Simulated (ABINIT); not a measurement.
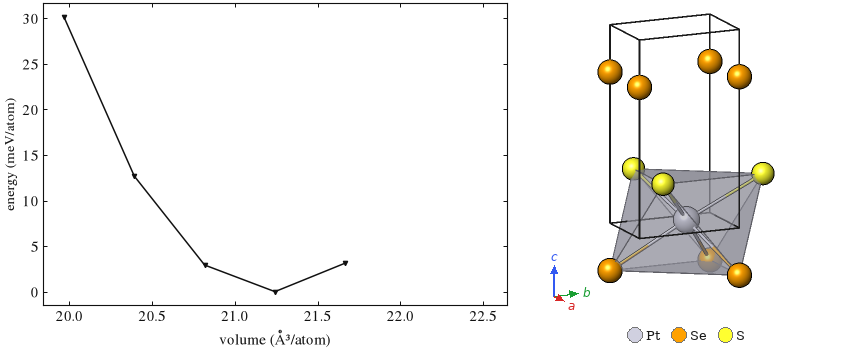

Plotted: energy against volume for PtSeS, space group P3m1 (No. 156). The conventional cell is drawn beside the plot.

Starting cell:
```cif
data_structure
_symmetry_space_group_name_H-M 'P 1'
_symmetry_Int_Tables_number 1
_cell_length_a 3.6825
_cell_length_b 3.6825
_cell_length_c 5.4264
_cell_angle_alpha 90.000
_cell_angle_beta 90.000
_cell_angle_gamma 120.000
_cell_volume 63.73
loop_
_atom_site_label
_atom_site_type_symbol
_atom_site_fract_x
_atom_site_fract_y
_atom_site_fract_z
_atom_site_occupancy
Pt1 Pt 0.33333 0.66667 0.00807 1
Se1 Se 0.00000 0.00000 0.76167 1
S1 S 0.66667 0.33333 0.23026 1
```

Calculation (ABINIT 10.8.3): plane-wave DFT, no spin polarisation; energies at scaled volumes of the given cell, shape and fractions fixed, counted from the fit's minimum, third-order Birch-Murnaghan fit. Level: PBE.

```
         setting                      value
          k mesh                      8×8×5
     occupations                Fermi–Dirac
  smearing width                    0.05 eV
      potentials           JTH PAW PBE v2.0
     wave cutoff                   544.2 eV
program settings  ecut fine grid 1088.46 eV
```

The points at volume 22.09 Å³/atom and 22.52 Å³/atom are left out of the plot. What values does the calculation give there?

```csv
volume (Å³/atom),energy (meV/atom)
22.09,11.70
22.52,25.04
```

Note: pressures at fixed basis lie under the slope of the energies; spin-orbit coupling left out, heavy elements; the atomic fractions, and in a volume scan the shape, are frozen while scaling, which makes layered, chain and framework solids too stiff.

Cost: the PBE equation of state behind this (3 atoms in its input) took 6.1 min on one thread of Arm Neoverse V1. Command: `abinit run.abi > log 2>&1`. The host was shared with other jobs, which can slow a run.
